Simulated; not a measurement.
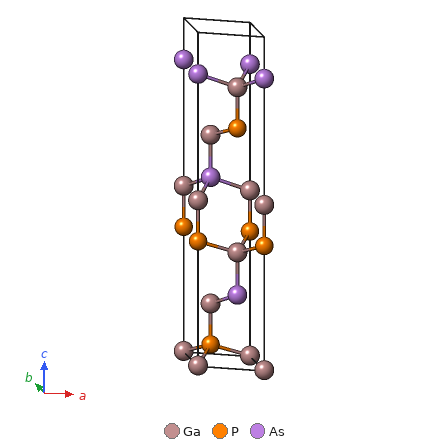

System: Ga₂AsP, space group R3m (No. 160). The picture shows the conventional cell.

Input of the run:
```
crystal:
  lattice:
    - [1.8802332375, 1.0855531658, 6.1461040522]
    - [-1.8802332375, 1.0855531658, 6.1461040522]
    - [0.0, -2.1711063316, 6.1461040522]
  atoms:
    - { symbol: Ga, position: [0.9973817752, 0.9973817752, 0.9973817752] }
    - { symbol: Ga, position: [0.5027083227, 0.5027083227, 0.5027083227] }
    - { symbol: P, position: [0.6254091462, 0.6254091462, 0.6254091462] }
    - { symbol: As, position: [0.1245007461, 0.1245007461, 0.1245007461] }
basis:
  ecutwfc: 420
kpoints:
  mp_grid: { grid: [12, 12, 12] }
hamiltonian:
  xc: lda
scf:
  occupations: { method: fixed }
output:
  eigenvalues: true
phonons:
  method: dfpt
  dielectric: true
  rigid_motions: translations
  eigenvectors: true
```

Command:
```bash
dft run input.yaml --threads 2 --pin off --max-ram 6144MiB --backend cpu --events-out ev --progress --plain --runs-dir out
```

Calculation: infrared-active and silent optical phonons at the zone centre of an insulator with atoms at rest in the given cell, intensity summed over the level, zero macroscopic field, imaginary frequencies are negative; PAW. Level: LDA, no spin polarisation.

| setting | value |
| --- | --- |
| wave cutoff | 420 eV |
| k mesh | 12×12×12 |
| occupations | fixed |
| pressure | 10 GPa |

Describe the result: the infrared spectrum of the zone-centre phonons.

The strongest infrared line is at 397.7 cm⁻¹, followed by 404.9 (53 % of it), 311.5 (49 % of it) and 293.9 (22 % of it).

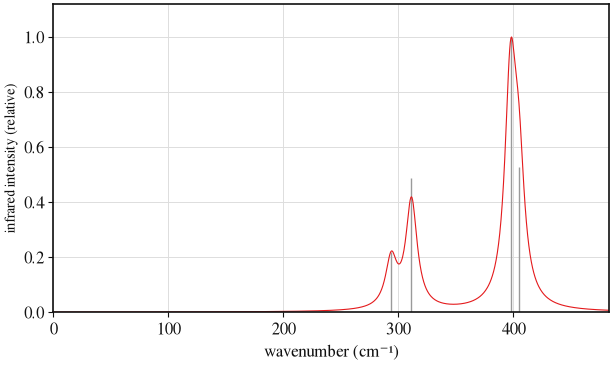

Lines are broadened by Lorentzians of 12 cm⁻¹ full width; the spectrum is scaled to its strongest line. These are zero-field (TO) frequencies; inactive modes don't show.

Keep in mind: response not fully shown to be converged on the k mesh.

Timing: the LDA phonon run behind this took 19 min (wall time) on 2 threads of Arm Neoverse V2, with a peak memory of 4.4 GiB. The host was shared, so the time is rough. The program was a development build.
